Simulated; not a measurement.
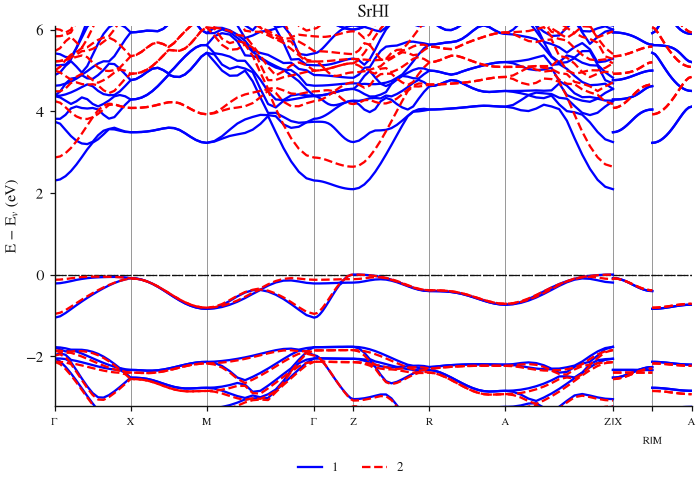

Band structures of SrHI, space group P4/nmm (No. 129), 6 atoms in the cell (a = 4.371 Å, c = 8.450 Å (tetragonal axes)), by two methods on the same cell. Each is counted from its own valence-band top.

### Which curve is which? The methods: PBEsol, r2SCAN.

1 is PBEsol; 2 is r2SCAN. PBEsol gives a gap of 2.09 eV along the path and r2SCAN gives a gap of 2.64 eV along the path.

Settings. PBEsol: built-in PAW, no spin polarisation, no spin-orbit coupling, 6×6×3 k mesh, 420 eV cutoff, Fermi-Dirac smearing of 0.05 eV. r2SCAN: built-in PAW, no spin polarisation, no spin-orbit coupling, 6×6×3 k mesh, 500 eV cutoff, Fermi-Dirac smearing of 0.05 eV.

Spin-orbit coupling is left out, which matters for I. The PAW data sets were made with another functional. LDA, GGA and most meta-GGA functionals understate gaps.

Wall time of the runs with 6 atoms in the input: PBEsol band structure, 16 s on 2 threads of Arm Neoverse V2; r2SCAN band structure, 58 s on one thread of Intel Xeon at 2.3 GHz. This isn't a like-for-like benchmark. The hosts were shared, so the times are rough. The program was a development build.
